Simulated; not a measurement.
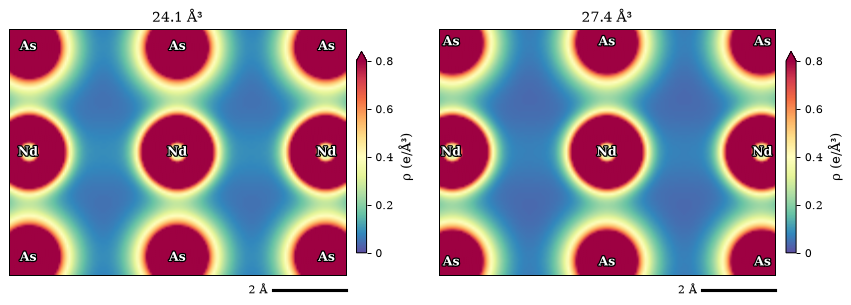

NdAs. The valence electron density of cells scaled evenly to different volumes (given per atom above each panel), on the (11̄0) plane of each (indices in the axes of the cell below), at one length scale and on one colour scale.

Computed without spin polarisation; no Hubbard U on the f states and no spin–orbit coupling.

Theory: DFT PBE, scalar-relativistic, plane waves, PAW; 4f electrons in the core of a trivalent norm-conserving potential.

Core electrons are replaced by pseudopotentials, and the valence fields are smoothed inside the atomic spheres.

The largest cell:

```cif
data_structure
_symmetry_space_group_name_H-M 'P 1'
_symmetry_Int_Tables_number 1
_cell_length_a 4.2635
_cell_length_b 4.2635
_cell_length_c 4.2635
_cell_angle_alpha 60.000
_cell_angle_beta 60.000
_cell_angle_gamma 60.000
_cell_volume 54.80
loop_
_atom_site_label
_atom_site_type_symbol
_atom_site_fract_x
_atom_site_fract_y
_atom_site_fract_z
_atom_site_occupancy
Nd1 Nd 0.00000 0.00000 0.00000 1
As1 As 0.50000 0.50000 0.50000 1
```

| volume (Å³/atom) | Nd–As contact in the plane (Å) | ρ at its midpoint (e/Å³) | pressure (GPa) | 
| --- | --- | --- | --- |
| 24.10 | 2.888 | 0.275 | 11.7 | 
| 25.74 | 2.953 | ? | ? | 
| 27.40 | 3.015 | 0.227 | 0.0 | 

Question: What values belong in the row with question marks?

Answer: Over the known rows ln ρ falls by 1.51 per Å of Nd–As distance (the line through the two), which gives 0.249 e/Å³ at 2.953 Å; the calculation gives 0.249 e/Å³. For the pressure, a straight line in volume between the neighbouring rows gives 5.9 GPa; the calculation gives 5.0, lower because pressure rises ever faster on compression.

Wall-clock times with 2 atoms in the input: PBE single point (2 runs), 10 to 11 s each; PBE cell relaxation, 41 s. They ran on one thread of Arm Neoverse V2. Launch command: `dft run input.yaml --threads 1 --pin off --max-ram 2816MiB --backend cpu --events-out ev --progress --plain --runs-dir out`. This isn't a like-for-like benchmark. The hosts were shared, and the program was a development build.
